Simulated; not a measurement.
CoPtO₂ (space group R-3m, No. 166). Coordinates: the geometry relaxed with DFT PBE, scalar-relativistic, plane waves, PAW.

```yaml
crystal:
  lattice:
    - [2.85479, 0.00000, 0.00000]
    - [-1.42739, 2.47232, 0.00000]
    - [0.00000, 0.00000, 17.88325]
  atoms:
    - { symbol: Co, position: [0.66667, 0.33333, 0.83333] }
    - { symbol: Pt, position: [0.00000, 0.00000, 0.00000] }
    - { symbol: O, position: [0.00000, 0.00000, 0.88765] }
    - { symbol: O, position: [0.33333, 0.66667, 0.77901] }
    - { symbol: Co, position: [0.33333, 0.66667, 0.16667] }
    - { symbol: Pt, position: [0.66667, 0.33333, 0.33333] }
    - { symbol: O, position: [0.66667, 0.33333, 0.22099] }
    - { symbol: O, position: [0.00000, 0.00000, 0.11235] }
    - { symbol: Co, position: [0.00000, 0.00000, 0.50000] }
    - { symbol: Pt, position: [0.33333, 0.66667, 0.66667] }
    - { symbol: O, position: [0.33333, 0.66667, 0.55432] }
    - { symbol: O, position: [0.66667, 0.33333, 0.44568] }
```

Describe how the polyhedra about Co are linked (bonds: Co–O below 2.2 Å).

Co: CoO6 octahedron, sharing edges with six neighbours.

They form layers of edge-sharing octahedra parallel to (001). Their corner atoms also have Pt as close neighbours (those links are not drawn).

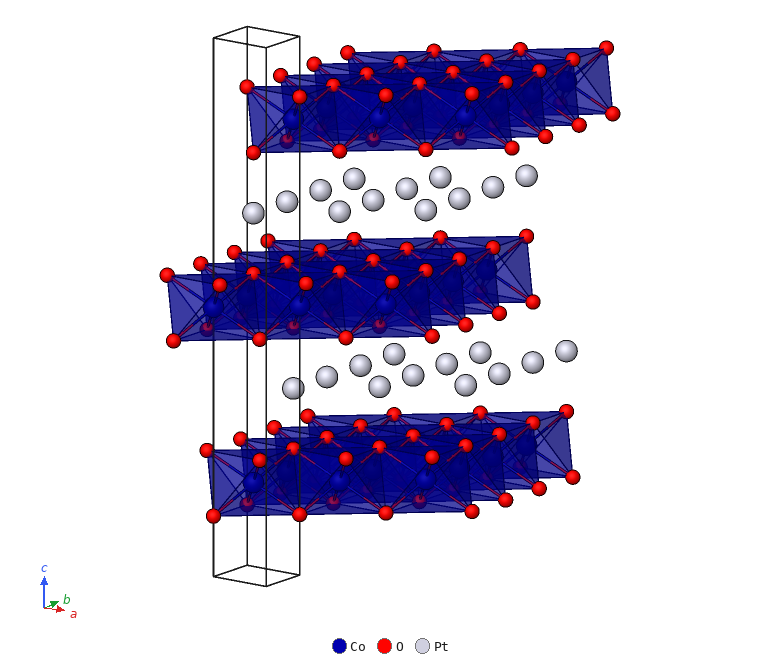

Polyhedra are drawn about Co (bonds: Co–O below 2.2 Å); other atoms are plain spheres.

Time and hardware: a run of the PBE cell relaxation behind this (4 atoms in its input) took 6.1 min (wall time) on one thread of Intel Xeon Platinum 8259CL (Skylake/Cascade Lake), with a peak memory of 0.87 GiB. The command was `dft run input.yaml --threads 1 --pin off --max-ram 2560MiB --backend cpu --events-out ev --progress --plain --runs-dir out`. The host was shared, and the program was a development build.
